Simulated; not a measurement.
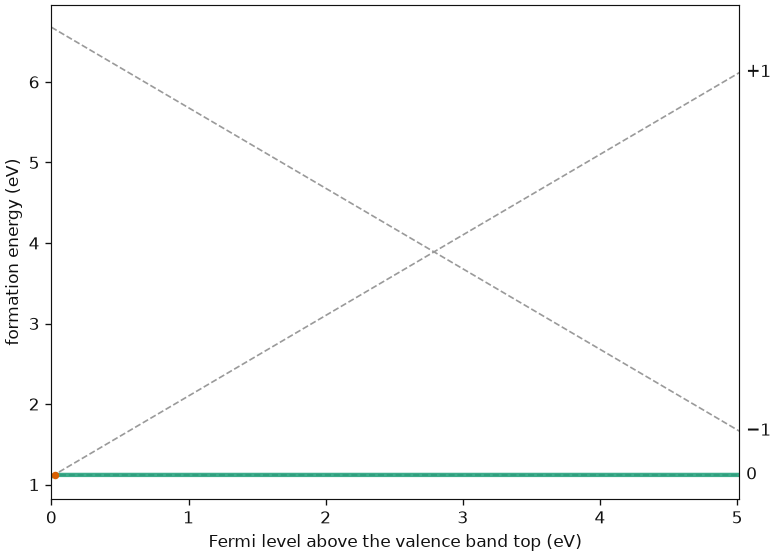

The plot gives the computed formation energy of each charge state against the Fermi level for substitution (removed Cl, added I) in CsCl. The thick line follows the lowest charge state; the axis spans the host's computed gap.

Structure:
```
CELL_PARAMETERS angstrom
4.20290 0.00000 0.00000
0.00000 4.20290 0.00000
0.00000 0.00000 4.20290
ATOMIC_POSITIONS crystal
Cs 0.00000 0.00000 0.00000
Cl 0.50000 0.50000 0.50000
```

How it was computed, with an electronic-structure code: charge states of a point defect in a periodic supercell, each relaxed, energies over the elements' standard states with the Fermi level at the host's valence band top, point-charge and potential alignment terms added, no band filling term, levels over that top; plane waves with PAW datasets; energies extrapolated to zero smearing. Level: PBE, allowed.

- host atoms in supercell: 32
- wave cutoff: 420 eV
- k mesh: 2×2×2
- occupations: Gaussian
- smearing width: 0.01 eV
- k shift: (0, 0, 0) (mesh steps)
- start displacement: 0 Å
- defect kind: substitution
- removed element: Cl
- added element: I
- defect place: (0.5, 0.5, 0.5) (fraction of the host cell vector)
- host gap: 5.017 eV
- static dielectric xx yy zz: (10.19, 10.19, 10.19)

### Where do the charge transition levels lie?

The stable charge changes at 0.03 eV (+1/0) above the valence band top.

### Which charge is stable in p-type, intrinsic and n-type conditions?

Of the charges run, the lowest is +1 at the valence band top, 0 at mid-gap and 0 at the conduction band bottom, 5.02 eV higher.

### What is the formation energy at mid-gap?

With the Fermi level at mid-gap the formation energy is 1.1 eV against the elements' standard states.

Note: charged cell in a neutralising background; coarse k mesh; fractional moment from partly filled bands; narrow smearing for a metal; potential alignment in doubt; small supercell; symmetry that the supercell leaves at the site kept.

Wall-clock times with 32 atoms in the input: PBE single point, 7.7 s on 4 threads of Intel Xeon at 2.8 GHz (Skylake/Cascade Lake); PBE relaxation (3 runs), 92 s to 6.4 min each on 4 threads of Arm Neoverse N1. Launch command: `dft run input.yaml --threads 4 --pin off --max-ram 6144MiB --backend cpu --events-out ev --progress --plain --runs-dir out`. Each time covers all that its run computed. The machines were shared, and the program was a development build.
